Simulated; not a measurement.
Ti6O: single-point calculation (part 2 of 2)

Continued. System: Ti6O (7 atoms in the cell). Method: DFT r2SCAN, scalar-relativistic, plane waves, PAW, spin-polarised; cutoff 500 eV, 6×6×4 k-mesh, Gaussian smearing of 0.1 eV, collinear spins. The structure derives from an entry of the Crystallography Open Database.

Geometry of the input (Å; fractional positions):
```
5.1300  0.0000  0.0000
-2.5650  4.4427  0.0000
0.0000  0.0000  4.7400
Ti 0.3330  0.0000  0.2500
Ti 0.0000  0.3330  0.2500
Ti 0.6670  0.6670  0.2500
Ti 0.0000  0.6670  0.7500
Ti 0.6670  0.0000  0.7500
Ti 0.3330  0.3330  0.7500
O  0.0000  0.0000  0.0000
```

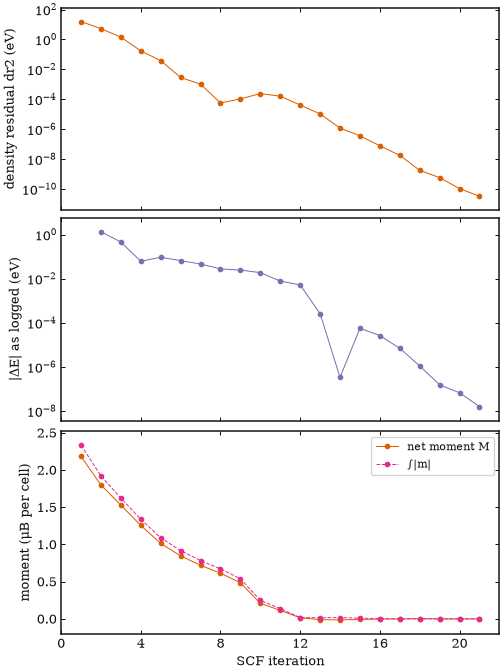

Fig. 1: Convergence of the self-consistent field: density residual dr2, size of the energy change and magnetic moment against the SCF iteration. The residual comes down, with one marked jump up, by a factor of about 2.5, at step 10. The net moment goes from 2.2 to 0.0 μB per cell, and ∫|m| falls to zero.

```
this state was not tested for a lower state beside it, because the mixer in use, unlike msr1, does not test its closes by its own steps (another_mixer; see scf.mixing.algorithm and scf.lower_state_search)
SCF converged after 21 iterations
Magnetization: 0.0001 μB (39.0000 up, 39.0000 down)
Absolute magnetization: 0.0001 μB (∫|ρ↑−ρ↓|, with the PAW one-centre terms)
Spin contamination: 0.0000 ħ² per cell (⟨S²⟩ above its minimum at these occupations)
Per-site moments (μB) at R_I (Å): [(8.614337554534221e-6, 0.8576111669108555), (8.614337554552512e-6, 0.8576111669108555), (8.614337554499386e-6, 0.8576111669108555), (8.614337554565302e-6, 0.8576111669108555), (8.614337554559177e-6, 0.8576111669108555), (8.614337554521584e-6, 0.8576111669108555), (-1.979166094331828e-6, 0.8576111669108555)]
Free energy (F): -15598.359309 eV
Harris-Foulkes:  -15598.359309 eV  (|F-HF|=3.84e-9)
Internal energy: -15598.334868 eV  (E = F + TS)
E sigma→0 (E₀):  -15598.347088 eV
Entropy (-TS):   -0.024441 eV (-3.492 meV/atom)
Fermi energy:    13.603337 eV
--- Per-component energies (eV) ---
  E_band       = -1013.028488
  E_kinetic    = 1811.988086
  E_local      = -5214.500064  (includes V_loc(G=0)·N_el)
  E_nonlocal   = 89.206110
  E_hartree    = 2129.009616
  E_xc         = -631.821353
  E_vxc        = -903.358060  (∫ρ·V_xc dr)
  E_paw        = -6499.336998  (= ΣΔE_a)
  E_vpaw       = -1115.622725  (= ΣTr[D̂ρ^β])
  E_aug_tail   = 0.001492  (compensation charges beyond the density's cutoff)
  E_vtau       = 61.237634  (kinetic-family band-sum trace: ∫τ·v_τ [+ j·A + Jᵃ·Aᵃ] dr)
  E_ewald      = -7281.329075
  E_core_change = -1.552684  (= ΣΔE_core)
  E_smearing   = -0.024441  (= −TS)
  E_closure    = 0.000000  (closes the sum)
  Σ components = -15598.359309   (vs F -15598.359309, Δ=0.00e0)
--- Forces (eV/Å), atoms counted from 1 ---
  atom   1  Ti    -0.18264136    -0.00000000     0.48777395
  atom   2  Ti     0.09132068    -0.15817205     0.48777395
  atom   3  Ti     0.09132068     0.15817205     0.48777395
  atom   4  Ti    -0.09132068     0.15817205    -0.48777395
  atom   5  Ti     0.18264136     0.00000000    -0.48777395
  atom   6  Ti    -0.09132068    -0.15817205    -0.48777395
  atom   7  O      0.00000000     0.00000000     0.00000000
  max |Σ_I F_I| component: 1.11e-16 eV/Å
--- Stress (GPa, compression-positive) ---
       -1.544833      -0.000000      -0.000000
       -0.000000      -1.544833      -0.000000
       -0.000000      -0.000000      -1.970456
  P = ⅓ Tr σ = -1.6867 GPa (-16.867 kbar)
--- Band table (eV; the first three rows and the last of 48) ---
  k-point 0 ↑: bands = ["-45.7128", "-45.5909", "-45.5752", "-45.5752", "-45.5731", "-45.5731", "-21.3268", "-21.0490", "-20.9676", "-20.9292", "-20.9292", "-20.9019", "-20.9019", "-20.8344", "-20.8125", "-20.8125", "-20.8089", "-20.8089", "-20.7652", "-20.6194", "-20.6194", "-20.5606", "-20.5352", "-20.5352", "-8.4999", "6.1146", "6.1680", "6.1680", "7.7850", "11.6880", "12.0059", "12.0302", "12.0302", "12.0834", "12.3082", "12.4602", "12.4602", "13.4737", "13.8424", "13.8424", "14.2764", "14.2764", "14.4137", "14.8605", "14.8605", "15.1755", "15.3095", "15.3095", "15.6663", "15.6663", "16.3063"]
  k-point 1 ↑: bands = ["-45.6952", "-45.6089", "-45.5749", "-45.5749", "-45.5733", "-45.5733", "-21.2432", "-21.0454", "-21.0454", "-21.0025", "-20.9650", "-20.9650", "-20.9383", "-20.8779", "-20.7952", "-20.7530", "-20.7530", "-20.6876", "-20.6876", "-20.6568", "-20.6058", "-20.6058", "-20.5467", "-20.5467", "-8.4876", "5.9676", "6.1373", "6.1373", "8.4037", "11.1976", "12.1551", "12.2283", "12.2283", "12.3714", "12.3835", "12.6913", "12.6913", "13.3234", "13.5741", "13.5741", "14.0383", "14.0383", "14.1659", "14.5761", "14.5761", "15.1422", "15.5858", "15.5858", "15.8127", "15.8127", "15.8315"]
  k-point 2 ↑: bands = ["-45.6545", "-45.6498", "-45.5745", "-45.5745", "-45.5736", "-45.5736", "-21.1124", "-21.1017", "-21.1017", "-21.0176", "-21.0176", "-20.9610", "-20.8683", "-20.8661", "-20.8586", "-20.8580", "-20.6980", "-20.6980", "-20.6335", "-20.6335", "-20.5772", "-20.5772", "-20.5718", "-20.5718", "-8.4754", "5.8584", "6.1071", "6.1071", "9.7080", "9.9124", "12.3340", "12.4294", "12.5290", "12.5290", "12.6342", "13.0907", "13.0907", "13.1781", "13.1781", "13.4561", "13.7223", "13.7223", "13.8375", "14.3332", "14.3332", "15.3024", "15.3451", "15.4055", "15.6273", "15.6273", "16.3497"]
  k-point 23 ↓: bands = ["-45.6278", "-45.6235", "-45.6235", "-45.5763", "-45.5750", "-45.5750", "-21.2770", "-21.0506", "-21.0506", "-20.9583", "-20.9583", "-20.9427", "-20.8785", "-20.8785", "-20.8245", "-20.7093", "-20.7093", "-20.6916", "-20.6913", "-20.6563", "-20.6563", "-20.5976", "-20.5976", "-20.5937", "-8.4787", "6.0534", "6.0534", "6.2141", "10.2686", "10.2686", "11.2112", "11.8140", "11.8140", "12.1979", "12.3150", "12.3150", "12.6084", "13.3146", "13.3146", "13.8195", "14.0903", "14.0903", "14.6360", "14.6360", "14.7180", "15.3650", "15.3650", "15.8188", "16.1513", "16.2521", "16.2521"]
--- Löwdin populations: 7 sites ---
  site symbol       q [e]    m [muB]
     0     Ti     11.7242     0.0000
     1     Ti     11.7242     0.0000
     2     Ti     11.7242     0.0000
     3     Ti     11.7242     0.0000
     4     Ti     11.7242     0.0000
     5     Ti     11.7242     0.0000
     6      O      6.6954    -0.0000
  spilling = 0.012301 (of n_electrons = 78.000000)
```

File populations.tsv:
```
# site	symbol	l	j	q_up	q_dn
# orbitals = lowdin
# n_electrons = 78.000000
# spilling = 0.012301
0	Ti	0_3S	-	0.963343	0.963343
0	Ti	0_4S	-	0.439635	0.439636
0	Ti	1_3P	-	2.995150	2.995150
0	Ti	2_3D	-	1.463974	1.463961
1	Ti	0_3S	-	0.963343	0.963343
1	Ti	0_4S	-	0.439635	0.439636
1	Ti	1_3P	-	2.995150	2.995150
1	Ti	2_3D	-	1.463974	1.463961
2	Ti	0_3S	-	0.963343	0.963343
2	Ti	0_4S	-	0.439635	0.439636
2	Ti	1_3P	-	2.995150	2.995150
2	Ti	2_3D	-	1.463974	1.463961
3	Ti	0_3S	-	0.963343	0.963343
3	Ti	0_4S	-	0.439635	0.439636
3	Ti	1_3P	-	2.995150	2.995150
3	Ti	2_3D	-	1.463974	1.463961
4	Ti	0_3S	-	0.963343	0.963343
4	Ti	0_4S	-	0.439635	0.439636
4	Ti	1_3P	-	2.995150	2.995150
4	Ti	2_3D	-	1.463974	1.463961
5	Ti	0_3S	-	0.963343	0.963343
5	Ti	0_4S	-	0.439635	0.439636
5	Ti	1_3P	-	2.995150	2.995150
5	Ti	2_3D	-	1.463974	1.463961
6	O	0_2S	-	0.868011	0.868011
6	O	1_2P	-	2.479673	2.479675
```

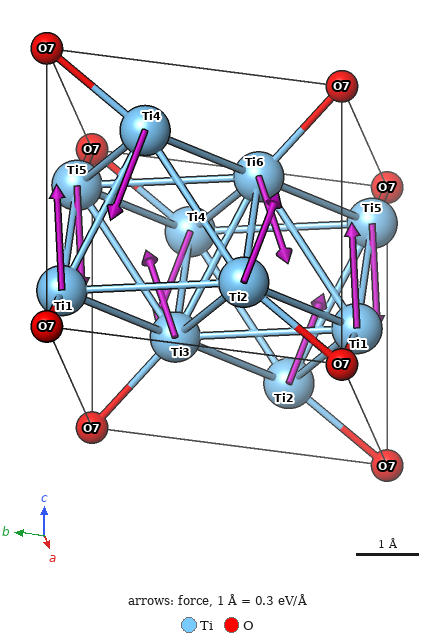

Fig. 2: Forces on the atoms as pink arrows (ball-and-stick view of the cell of the calculation, seen at an oblique angle; atoms are numbered from 1 in the order of the input). The largest act on all 6 Ti atoms (0.52 eV/Å). The geometry is not a stationary point of this energy.

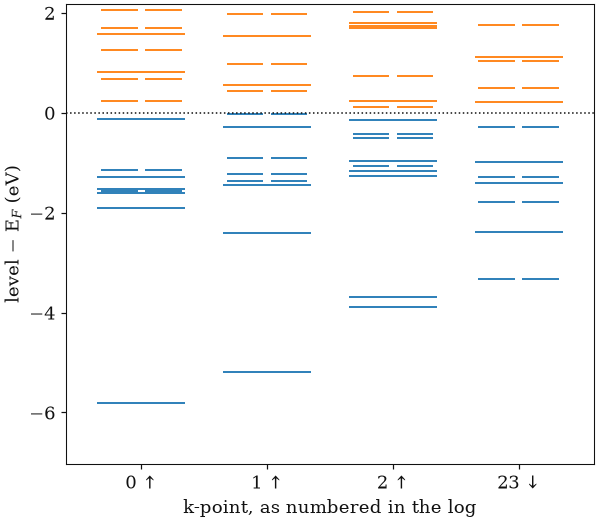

Fig. 3: Kohn–Sham levels near the Fermi level (dotted) at the few k-points that the log prints; levels within 0.02 eV of each other stand side by side. The system is metallic on the full mesh.

Key numbers:

| quantity | value |
| --- | --- |
| outcome | converged |
| space group (tolerance 0.01 Å) | P-31m (162) |
| electrons treated | 78 |
| free energy | −15598.3593 eV |
| Fermi energy | 13.603 eV |
| gap on the k-point mesh | none (metallic) |
| net moment of the cell | 0.00 μB |
| integrated absolute moment | 0.00 μB |
| pressure | −1.69 GPa |
| largest force (length of the vector) | 0.521 eV/Å |
| hardware | 2 threads of Arm Neoverse V2, 24 GiB of memory available, shared host |
| wall time | 57 s (CPU time 1.9 min) |
| peak memory | 0.78 GiB |

Notes:

The electronic state found may not be the lowest one. The program warns: starting moments were lost or changed; no lower state was ruled out.
